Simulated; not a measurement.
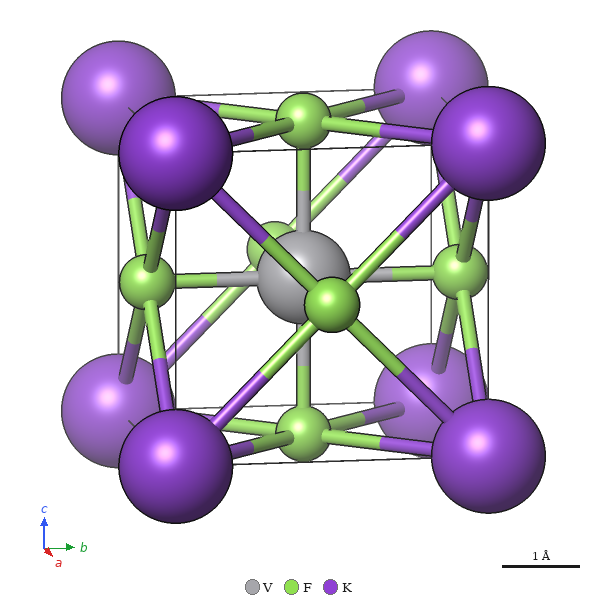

The figure gives a ball-and-stick picture of the atoms, viewed slightly off an axis. The lines enclose the conventional unit cell; boundary atoms appear with their images. Cell: a = 4.13 Å, b = 4.13 Å, c = 4.13 Å, α = 90.00°, β = 90.00°, γ = 90.00°.

The geometry is that of a structure as deposited in the Crystallography Open Database, scaled to 99.9 % of the listed volume, without relaxation. An electronic-structure calculation with the program was run on it.

What can be read from this drawing?

The structure is one of KVF3. The space group is Pm-3m (No. 221); the lattice is primitive cubic. Its structure type: cubic perovskite. The cell has 5 atoms, namely 1 K, 1 V, 3 F. V is coordinated by six F in an octahedral arrangement at about 2.1 Å. Each F atom is coordinated by four K and two V in a distorted octahedral arrangement (about 2.9 Å to K, 2.1 Å to V). Each K has twelve F in a cuboctahedral arrangement at about 2.9 Å. The bonds build a three-dimensional framework.

Computed with an electronic-structure code, DFT, PAW plane waves, r2SCAN. Settings: plane-wave cutoff 500 eV, k-points about 0.26 Å⁻¹ apart, Fermi-Dirac smearing of 0.034 eV, collinear spins.

Which atoms carry magnetic moments in this run, and how do they order?

The state reached is antiferromagnetic. Sizes: V 2.2 μB; net moment 0.0 μB in the run's cell of 10 atoms.

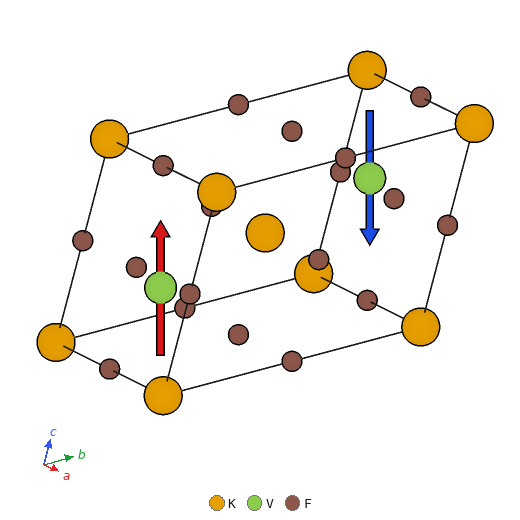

Site moments above 0.25 μB as arrows, small induced ones on non-metal atoms left out (red along the largest or up, blue against, purple across). The run's cell of 10 atoms is drawn, so axes and origin can differ from the first picture.

Does it come out as a metal, or with a gap?

A semiconductor at this level, with a gap of 2.28 eV on the k-mesh.

What are the atomic charges by Bader's partition?

K +0.90 e; V +1.60 e; F -0.83 e.

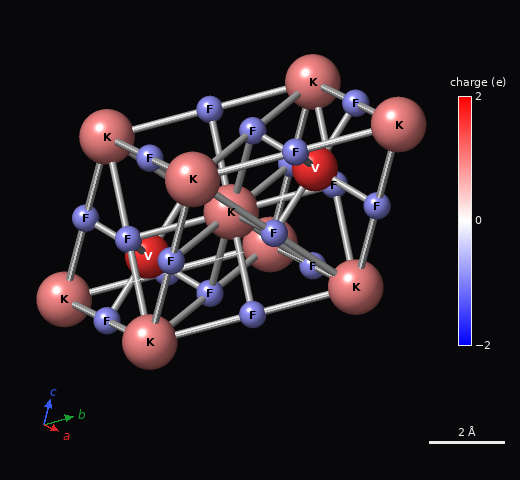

The atoms coloured by those charges. The run's cell of 10 atoms is drawn, so axes and origin can differ from the first picture.

Is the structure in equilibrium?

No. All forces vanish to within 0.01 eV/Å. The pressure is -0.6 GPa, so the cell would contract.

Timing: the run behind this (10 atoms in its input) took 40 s on 2 threads (processor not recorded). The program was a development build.
